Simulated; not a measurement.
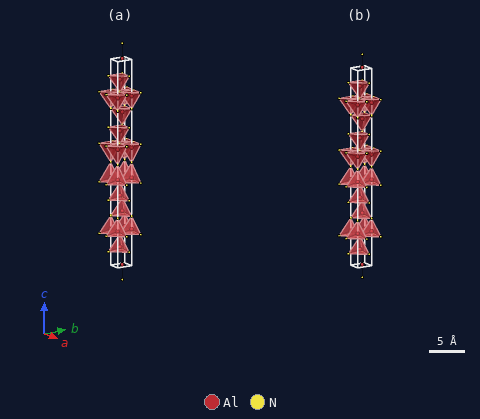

The structure of an interface cell of composition AlN before (left) and after (right) a relaxation, at one scale.

A polyhedral model of the cell of the calculation, seen slightly off an axis.

Case: symmetric tilt boundary Sigma 3 (1 1 1), mirror between the next planes, shift [0, 0].

The calculation used DFT PBE, scalar-relativistic, plane waves, PAW. Set-up: plane-wave cutoff 420 eV; k-point mesh 9 × 9 × 1; occupations gaussian; smearing width 0.05 eV; no spin polarisation; cell relaxed at fixed a, b, alpha, beta, gamma; force threshold 0.02 eV/Å; at most 60 steps.

Question: What changed between the two?

Answer: The largest moves relative to the cell, 0.26 Å, are those of Al atoms. By element the largest moves are Al 0.26 Å, N 0.22 Å. Cell: a = b unchanged at 3.114 Å, c 30.506 → 29.178 Å (−4.4 %). Volume −4.4 %. Near-neighbour distances that change, for instance: Al–N 2.223 → 1.866 Å, Al–N 2.226 → 1.912 Å, Al–N 1.907 → 1.894 Å. After 6 accepted moves (10 points after the start) the energy has fallen by 1.856 eV per cell of the calculation. The largest force component goes from 2.1 to 0.0014 eV/Å. Pressure: −5.53 GPa at the start and −0.79 GPa at the end. The line search rejected the trial steps at points 2, 5 of the run, counted from 0. At 2 points the geometry stayed and the basis and grid were re-selected for the new cell (energy shift of 20.8 meV per cell of the calculation at most each time). The run took 3 min on 2 threads of Arm Neoverse V1 (shared host), peak memory 0.61 GiB.
